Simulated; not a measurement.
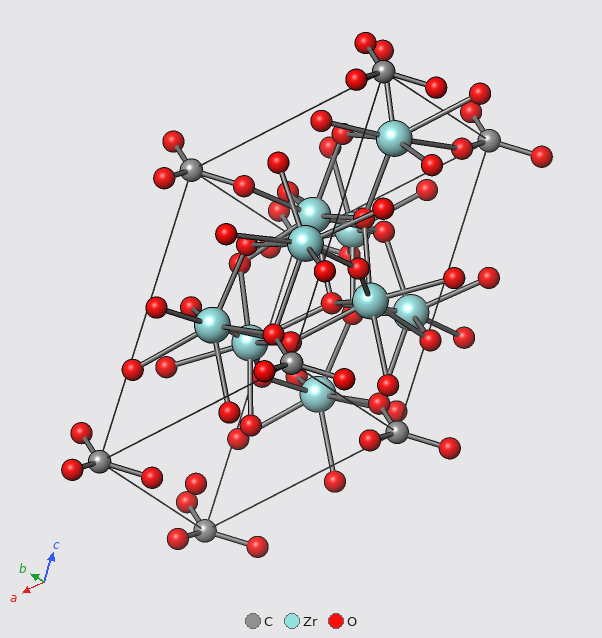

Drawn in the ball-and-stick manner and seen from a general direction. The frame is the simulation cell; atoms at its boundary are shown with their periodic copies. Some neighbours outside the box are added. Cell: a = 6.817 Å, b = 7.376 Å, c = 7.376 Å, α = 90.58°, β = 116.25°, γ = 116.25°.

- The solid is Zr₇CO₁₆.
- No point symmetry survives, so the space group is P1.
- Counting shared atoms by their share gives 7 Zr, 1 C, 16 O, or 24 atoms.
- The C atoms are each bonded to three O in a distorted trigonal planar arrangement at about 1.3 Å. Each Zr has seven O at about 2.0 to 2.5 Å. Not all metal-metal contacts are counted.
- The bonds build a three-dimensional framework.

The structure was taken from a structure listed in the Materials Project, repeated into a supercell with a point defect put in. The atoms were relaxed in a fixed cell with the program, DFT PBE, scalar-relativistic, plane waves, PAW.

Time and hardware: the PBE relaxation behind this (24 atoms in its input) needed 47 s of wall time on 8 threads of Arm Neoverse V2, with a peak memory of 0.85 GiB. The host was shared, and the program was a development build.
